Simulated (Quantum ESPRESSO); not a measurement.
# Energy of CaPd along an even scaling of the cell

System: CaPd (Pm-3m, 2 atoms in the cell).
Method: Kohn-Sham DFT of a periodic cell, PBE, SSSP 1.3 efficiency PBE, no spin polarisation (Quantum ESPRESSO 7.5).

The 7 runs differ only in the geometry, by an even scaling of the cell at fixed fractional positions. The structure derives from a Materials Project entry.

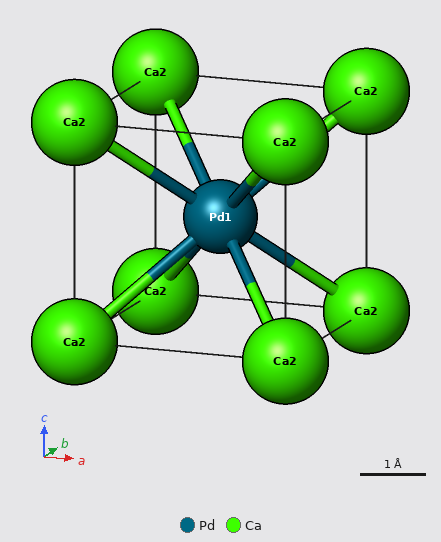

Figure 1. The structure of run 4 (ball-and-stick view of the cell of the calculation, seen slightly off an axis; atoms are numbered from 1 in the order of the input).

### Input of run 4
```
&CONTROL
  calculation = 'scf'
  prefix = 'pwscf'
  outdir = './tmp'
  pseudo_dir = './pseudo'
  tprnfor = .true.
  tstress = .true.
  disk_io = 'nowf'
/
&SYSTEM
  ibrav = 0
  nat = 2
  ntyp = 2
  ecutwfc = 60
  ecutrho = 440
  nbnd = 21
  occupations = 'smearing'
  smearing = 'fd'
  degauss = 0.00367493
/
&ELECTRONS
  conv_thr = 4d-10
  electron_maxstep = 120
  mixing_beta = 0.5
/
ATOMIC_SPECIES
Pd   106.4200 Pd_ONCV_PBE-1.0.oncvpsp.upf
Ca    40.0780 Ca_pbe_v1.uspp.F.UPF
CELL_PARAMETERS angstrom
   3.5056854800    0.0000000000    0.0000000000
   0.0000000000    3.5056854800    0.0000000000
   0.0000000000    0.0000000000    3.5056854800
ATOMIC_POSITIONS crystal
Pd     0.5000000000    0.5000000000    0.5000000000
Ca     0.0000000000    0.0000000000    0.0000000000
K_POINTS automatic
8 8 8 0 0 0
```

Command:
```bash
OMP_NUM_THREADS=1 pw.x -in pw.in > pw.out
```

Lattice vectors (Å) and fractional positions of run 4:
```
   3.505685    0.000000    0.000000
   0.000000    3.505685    0.000000
   0.000000    0.000000    3.505685
Pd  0.500000  0.500000  0.500000
Ca  0.000000  0.000000  0.000000
```

Run 2 differs from it as follows:
```diff
-   3.5056854800    0.0000000000    0.0000000000
-   0.0000000000    3.5056854800    0.0000000000
-   0.0000000000    0.0000000000    3.5056854800
+   3.4583055438    0.0000000000    0.0000000000
+   0.0000000000    3.4583055438    0.0000000000
+   0.0000000000    0.0000000000    3.4583055438
```

### Results, with one run withheld

```tsv
run	volume per atom (Å³)	free energy per atom, from the lowest run given (meV)	pressure (GPa)
1	20.250	34.65	6.17
2	20.680	?	?
3	21.111	9.82	3.06
4	21.542	3.26	1.73
5	21.973	0.10	0.53
6	22.404	0.00	−0.55
7	22.835	2.66	−1.53
```

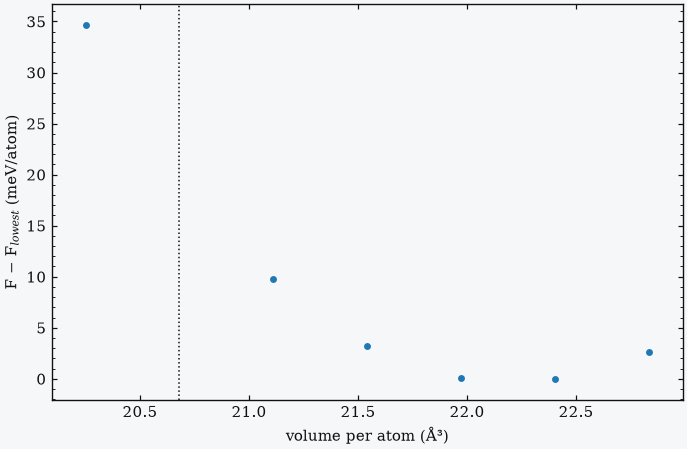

Figure 2. Free energy per atom of the runs given; the dotted line marks run 2.

Estimate the energy of run 2 from the others.

A cubic polynomial in V^(−2/3) (the Birch–Murnaghan form), fitted to the 6 runs given, misses them by under 0.01 meV per atom. With x = V^(−2/3) − 0.12870 Å⁻², it reads F = 2.0837 + 2280.9 x + 5.44e+05 x² + 7.744e+05 x³ (meV per atom). At run 2 it gives 20.16 meV per atom, and the run itself gives 20.14. The slope of the fit gives a pressure −dF/dV of 4.59 GPa there, and the run prints 4.53 GPa. The two needn't agree exactly: the fit is approximate, and the printed stress carries an error of its own. The fit has its minimum at 22.201 Å³ per atom, where V d²F/dV² gives 55.4 GPa: the bulk modulus at this level, since symmetry fixes the shape and the positions.

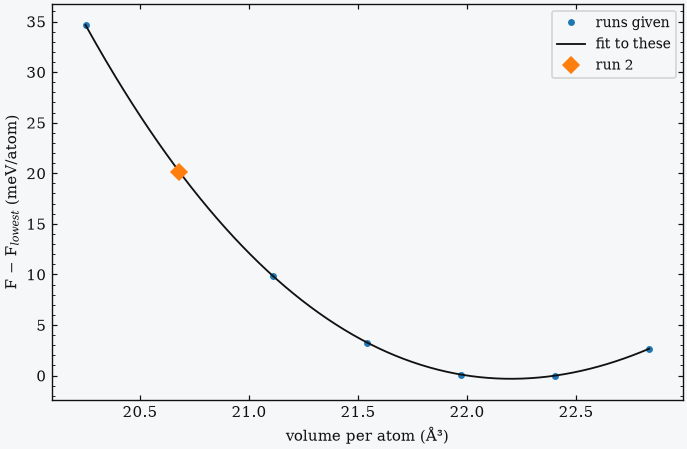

Figure 3. The fit and the withheld run.

### Some lines of the output (run 2)
```
[...]
     number of k points=    35  Fermi-Dirac smearing, width (Ry)=  0.0037
     total energy              =    -328.11515584 Ry
     total energy              =    -328.11176839 Ry
     total energy              =    -328.22305241 Ry
     total energy              =    -328.22580409 Ry
     total energy              =    -328.22579482 Ry
     total energy              =    -328.22581228 Ry
     total energy              =    -328.22581631 Ry
     total energy              =    -328.22581643 Ry
     the Fermi energy is    12.4975 ev
!    total energy              =    -328.22581643 Ry
     The total energy is F=E-TS. E is the sum of the following terms:
     Computing stress (Cartesian axis) and pressure
          total   stress  (Ry/bohr**3)                   (kbar)     P=       45.31
```

Timing: 7 timed runs behind this (PBE single point; inputs of 2 atoms) took 28 to 32 s of wall time each (median 30 s), on one thread of Arm Neoverse V1. The hosts were shared, so the times are rough.
